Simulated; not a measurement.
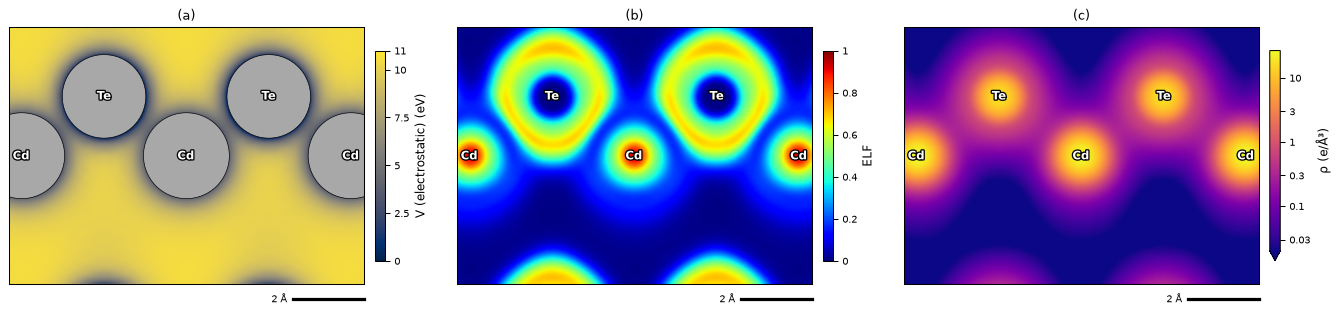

Figure 1: MgCdTe2. (a) electrostatic potential energy of an electron; (b) electron localisation function; (c) valence electron density on the (100) plane of the conventional cell. Grey discs cover the atomic cores in the potential map.

Space group P-4m2; a structure taken from a database or generated by program, which may or may not match a known phase.

All numbers below come from DFT PBE, scalar-relativistic, plane waves, PAW.

The density is the valence pseudo-density of a PAW calculation; it isn't the true density close to the nuclei.

> What do the fields say about this system?

Atoms in the plane: Cd and Te.
Cd–Te (2.86 Å): ρ at the midpoint is about 0.32 e/Å³; the ELF is about 0.50 at the midpoint and 0.15 at its lowest between the atoms.
Between the atoms the lowest density in this plane is 0.005 e/Å³.
The features right at Cd lie inside the PAW spheres, where the map follows smoothed inner orbitals and isn't to be read closely.
Outside the cores the potential energy rises away from the atoms and is highest about 2.8 Å from the nearest atoms; its zero is arbitrary.

> Does the calculation give a band gap?

It is gapped, with a Kohn–Sham gap of 1.4 eV at the computed k-points, an upper bound to the gap of this method.

Run time: a run of the PBE cell relaxation behind this (4 atoms in its input) took 81 s (wall time) on one thread of Intel Xeon Platinum 8375C (Ice Lake), with a peak memory of 0.5 GiB. Launch command: `dft run input.yaml --threads 1 --pin off --max-ram 2560MiB --backend cpu --events-out ev --progress --plain --runs-dir out`. The host was shared with other jobs. The program was a development build.
